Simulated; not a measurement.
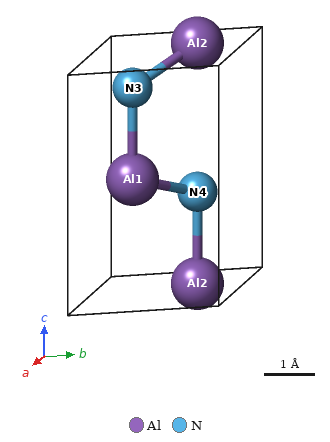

Figure 1. The structure (ball-and-stick view of the cell of the calculation, seen slightly off an axis; atoms are numbered from 1 in the order of the input). Near neighbours in the crystal (not all of them lie inside the picture): Al has 4 N at 1.90 to 1.91 Å; N has 4 Al at 1.90 to 1.91 Å.

## Two runs on AlN

System: AlN (4 atoms in the cell).
Method of the first run: DFT PBE, scalar-relativistic, plane waves, PAW, no spin polarisation.

The structure derives from a Materials Project entry. Text and figures count atoms from 1; the logs count them from 0 in places.

### Input, the first run
```yaml
crystal:
  lattice:
    - [3.1302036629, 0.0, 0.0]
    - [-1.5651018314, 2.7108358911, 0.0]
    - [0.0, 0.0, 5.0180193555]
  atoms:
    - { symbol: Al, position: [0.6666666667, 0.3333333333, 0.4992349453] }
    - { symbol: Al, position: [0.3333333333, 0.6666666667, 0.9992349453] }
    - { symbol: "N", position: [0.6666666667, 0.3333333333, 0.8807650547] }
    - { symbol: "N", position: [0.3333333333, 0.6666666667, 0.3807650547] }
basis:
  ecutwfc: 420
  xc_grid: 2
kpoints:
  mp_grid: { grid: [9, 9, 4] }
  band_path: { path: [VBM, CBM], npoints: 2 }
hamiltonian:
  xc: pbe
scf:
  occupations: { method: gaussian, width: 0.02 }
output:
  forces: true
  stress: true
  eigenvalues: true
```

Launched with:
```bash
dft run input.yaml --threads 8 --pin off --max-ram 14336MiB --backend cpu --events-out ev --progress --plain --runs-dir out
```

Hardware: 8 threads of Intel Xeon @ 2.70GHz, 189 GiB of memory available, shared host.

### Output, shortened to warnings, some set-up lines, iterations and results (the first run)
```
Basis set: ecut = 420 eV, 833 PW (Γ), exchange–correlation on 48×48×72 points (8 copies of the dense FFT grid, shifted against one another)
Symmetry: 12 space group operations
k-points: 36 of 324 (time reversal used)
Initial density: superposition of atomic densities (neutral atoms: chi_scale 0, normalization atom), corrected by the library's trained network
[...]
SCF iter   1: F=—  HF=-1848.507674 eV  |F-HF|=—  |Δ(HF+E_count)|=         —  Δρ=8.13e-4  dr2=1.30e-4  ethr=1.77e-3  ⟨swp⟩=6.1  Hψ=2923  notcnv=0
SCF iter   2: F=—  HF=-1848.508019 eV  |F-HF|=—  |Δ(HF+E_count)|=   3.45e-4  Δρ=3.94e-4  dr2=2.04e-5  ethr=8.10e-7  ⟨swp⟩=2.3  Hψ=1048  notcnv=0
SCF iter   3: F=—  HF=-1848.507863 eV  |F-HF|=—  |Δ(HF+E_count)|=   1.56e-4  Δρ=6.17e-5  dr2=6.32e-7  ethr=1.27e-7  ⟨swp⟩=2.2  Hψ=692  notcnv=0
SCF iter   4: F=-1848.507865 eV  HF=-1848.507865 eV  |F-HF|=1.09e-8  |Δ(HF+E_count)|=   1.95e-6  Δρ=9.83e-6  dr2=1.67e-8  ethr=3.95e-9  ⟨swp⟩=2.1  Hψ=706  notcnv=0
SCF iter   5: F=-1848.507865 eV  HF=-1848.507865 eV  |F-HF|=5.64e-10  |Δ(HF+E_count)|=   1.31e-8  Δρ=1.85e-6  dr2=8.05e-10  ethr=1.05e-10  ⟨swp⟩=2.6  Hψ=743  notcnv=0
SCF iter   6: F=-1848.507865 eV  HF=-1848.507865 eV  |F-HF|=9.32e-12  |Δ(HF+E_count)|=  2.47e-10  Δρ=1.73e-7  dr2=5.53e-12  ethr=5.03e-12  ⟨swp⟩=1.1  Hψ=1247  notcnv=0
SCF 1 converged in 6 iterations: F = -1848.507865 eV  dr2 = 5.53e-12
NSCF: frozen V_eff on 28 k-points
NSCF: frozen V_eff on 28 k-points
NSCF: frozen V_eff on 28 k-points
NSCF: frozen V_eff on 27 k-points
NSCF: frozen V_eff on 4 k-points
NSCF: frozen V_eff on 3 k-points
NSCF: frozen V_eff on 3 k-points
NSCF: frozen V_eff on 3 k-points
NSCF: frozen V_eff on 3 k-points
NSCF: frozen V_eff on 3 k-points
SCF converged after 6 iterations
Free energy (F): -1848.507865 eV
Harris-Foulkes:  -1848.507865 eV  (|F-HF|=9.32e-12)
Internal energy: -1848.507865 eV  (E = F + TS)
E sigma→0 (E₀):  -1848.507865 eV
Fermi energy:    8.960282 eV
--- Per-component energies (eV) ---
  E_band       = 27.854887
  E_kinetic    = 317.322389
  E_local      = -451.605039  (includes V_loc(G=0)·N_el)
  E_nonlocal   = 110.503509
  E_hartree    = 156.640865
  E_xc         = -203.250355
  E_vxc        = -215.380395  (∫ρ·V_xc dr)
  E_paw        = -1190.066833  (= ΣΔE_a)
  E_vpaw       = -46.267487  (= ΣTr[D̂ρ^β])
  E_aug_tail   = 0.000195  (compensation charges beyond the density's cutoff)
  E_ewald      = -588.052597
  E_smearing   = -0.000000  (= −TS)
  E_closure    = 0.000000  (closes the sum)
  Σ components = -1848.507865   (vs F -1848.507865, Δ=0.00e0)
--- Forces (eV/Å), atoms counted from 1 ---
  atom   1  Al     0.00000000     0.00000000    -0.00041541
  atom   2  Al    -0.00000000    -0.00000000    -0.00041541
  atom   3  N      0.00000000     0.00000000     0.00040402
  atom   4  N     -0.00000000     0.00000000     0.00040402
  max |Σ_I F_I| component: 2.28e-5 eV/Å
--- Stress (GPa, compression-positive) ---
        0.005119       0.000000       0.000000
        0.000000       0.005119      -0.000000
        0.000000       0.000000       0.006950
  P = ⅓ Tr σ = 0.0057 GPa (0.057 kbar)
```

The input of the second run differs as follows (lines with − go, lines with + come):
```diff
+  symmetry: { detect: false }
-  xc_grid: 2
+  ecutrho_ratio: 8
-  band_path: { path: [VBM, CBM], npoints: 2 }
+  mixing: { preconditioner: kerker }
```

Predict how the results change.

The energy doesn't change within 0.01 meV per atom. The number of SCF iterations is the same. The irreducible k-points go from 36 to 163.

### Output, shortened to warnings, some set-up lines, iterations and results (the second run)
```
Basis set: ecut = 420 eV, 833 PW (Γ), exchange–correlation on 60×60×96 points (8 copies of the dense FFT grid, shifted against one another)
Symmetry: 1 space group operations
k-points: 163 of 324 (time reversal used)
Initial density: superposition of atomic densities (neutral atoms: chi_scale 0, normalization atom), corrected by the library's trained network
[...]
SCF iter   1: F=—  HF=-1848.507487 eV  |F-HF|=—  |Δ(HF+E_count)|=         —  Δρ=8.40e-4  dr2=1.31e-4  ethr=1.77e-3  ⟨swp⟩=6.2  Hψ=13396  notcnv=0
SCF iter   2: F=—  HF=-1848.507784 eV  |F-HF|=—  |Δ(HF+E_count)|=   2.97e-4  Δρ=4.62e-4  dr2=3.51e-5  ethr=8.22e-7  ⟨swp⟩=2.3  Hψ=4640  notcnv=0
SCF iter   3: F=—  HF=-1848.507874 eV  |F-HF|=—  |Δ(HF+E_count)|=   9.06e-5  Δρ=8.18e-5  dr2=2.28e-6  ethr=2.19e-7  ⟨swp⟩=2.7  Hψ=3451  notcnv=0
SCF iter   4: F=—  HF=-1848.507876 eV  |F-HF|=—  |Δ(HF+E_count)|=   1.37e-6  Δρ=2.68e-5  dr2=1.76e-7  ethr=1.42e-8  ⟨swp⟩=3.0  Hψ=3684  notcnv=0
SCF iter   5: F=-1848.507876 eV  HF=-1848.507876 eV  |F-HF|=3.28e-9  |Δ(HF+E_count)|=   1.26e-7  Δρ=6.57e-6  dr2=1.18e-8  ethr=1.10e-9  ⟨swp⟩=2.8  Hψ=3520  notcnv=0
SCF iter   6: F=-1848.507876 eV  HF=-1848.507876 eV  |F-HF|=5.16e-10  |Δ(HF+E_count)|=  1.15e-10  Δρ=1.74e-6  dr2=1.23e-9  ethr=7.38e-11  ⟨swp⟩=1.9  Hψ=5900  notcnv=0
SCF 1 converged in 6 iterations: F = -1848.507876 eV  dr2 = 1.23e-9
SCF converged after 6 iterations
Free energy (F): -1848.507876 eV
Harris-Foulkes:  -1848.507876 eV  (|F-HF|=5.16e-10)
Internal energy: -1848.507876 eV  (E = F + TS)
E sigma→0 (E₀):  -1848.507876 eV
Fermi energy:    8.960291 eV
--- Per-component energies (eV) ---
  E_band       = 27.854943
  E_kinetic    = 317.322466
  E_local      = -451.605082  (includes V_loc(G=0)·N_el)
  E_nonlocal   = 110.503557
  E_hartree    = 156.641006
  E_xc         = -203.250381
  E_vxc        = -215.380392  (∫ρ·V_xc dr)
  E_paw        = -1190.066847  (= ΣΔE_a)
  E_vpaw       = -46.267497  (= ΣTr[D̂ρ^β])
  E_aug_tail   = 0.000002  (compensation charges beyond the density's cutoff)
  E_ewald      = -588.052597
  E_smearing   = -0.000000  (= −TS)
  E_closure    = 0.000000  (closes the sum)
  Σ components = -1848.507876   (vs F -1848.507876, Δ=0.00e0)
--- Forces (eV/Å), atoms counted from 1 ---
  atom   1  Al    -0.00000016     0.00000883    -0.00040909
  atom   2  Al     0.00000008    -0.00000887    -0.00041283
  atom   3  N     -0.00000028     0.00000592     0.00041156
  atom   4  N      0.00000018    -0.00000592     0.00041250
  max |Σ_I F_I| component: 2.13e-6 eV/Å
--- Stress (GPa, compression-positive) ---
        0.005031       0.000001      -0.000000
        0.000001       0.005052      -0.000000
       -0.000000      -0.000000       0.006975
  P = ⅓ Tr σ = 0.0057 GPa (0.057 kbar)
```

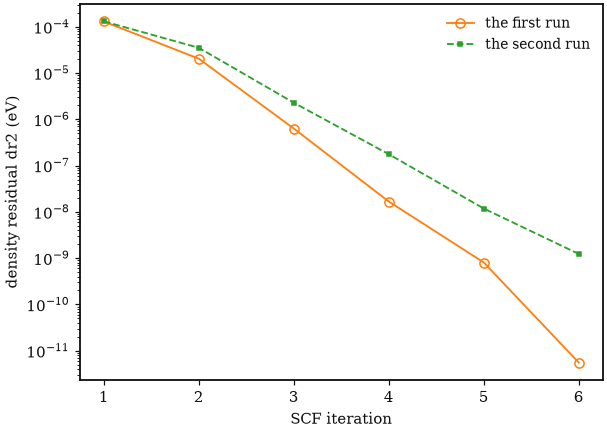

Figure 2. Convergence of the two runs: density residual dr2 against the SCF iteration. The first run takes 6 iterations in all, and the second run takes 6.

### The two runs side by side

```csv
quantity,the first run,the second run
outcome,converged,converged
free energy per atom (eV),−462.1270,−462.1270
gap on the mesh (eV),4.03,4.03
pressure (GPa),0.01,0.01
largest force (eV/Å),0.000,0.000
SCF iterations,6,6
irreducible k-points,36,163
plane waves at Γ,833,833
wall time (shared host),1.6 s,1.5 s
```
